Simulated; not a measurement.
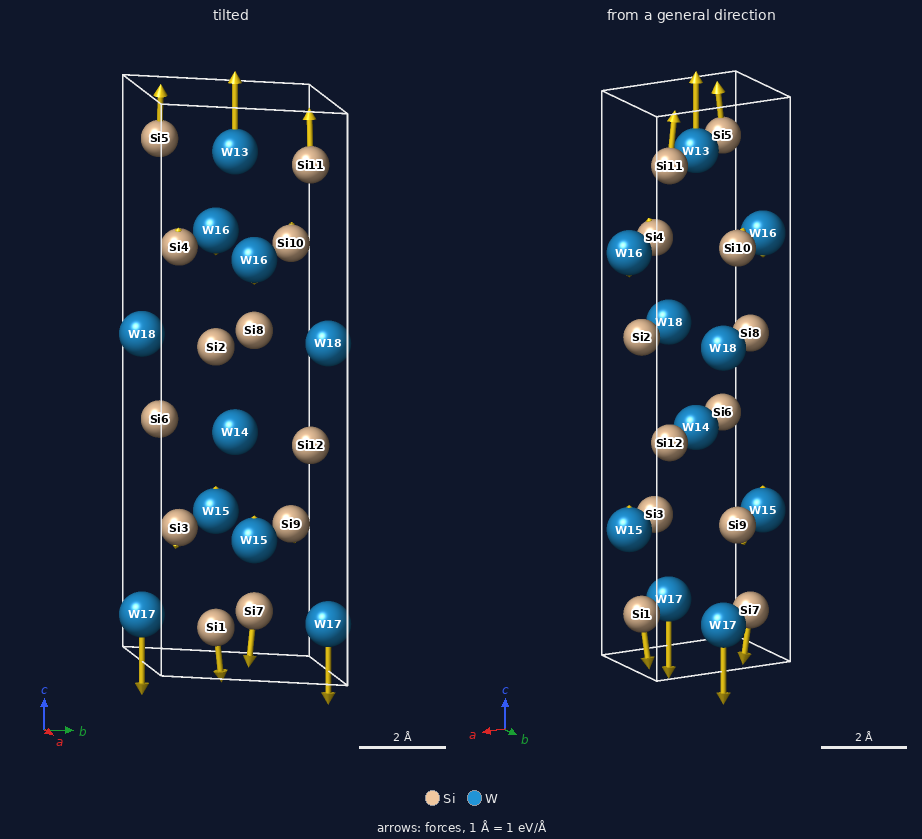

Spheres-only representation of a periodic structure, projected slightly off an axis and from a general direction. Atoms at the boundary of the simulation cell (the box) are drawn once for each face, edge or corner they touch. The arrows are the computed forces on the atoms.

System: Si2W. Calculation details: DFT PBEsol, scalar-relativistic, plane waves, PAW; an energy cutoff of 420 eV, k-points on a 10×10×3 grid, Gaussian smearing of 0.15 eV, no spin polarisation.

Would an optimiser stop at this geometry?

No. The atoms still feel forces of up to about 1.4 eV/Å, far above a usual threshold of 0.01 to 0.03 eV/Å.

Which atom carries the strongest force?

W13 and W17, about 1.4 eV/Å.

Provenance: a structure listed in the Materials Project. The crystal was then opened or pressed together across a cut. A calculation with the program used it as input.

Timing: the PBEsol single point behind this (18 atoms in its input) needed 16 s on 2 threads of AMD EPYC 9R45 (Zen 5), with a peak memory of 1.2 GiB. The host was shared, and the program was a development build.
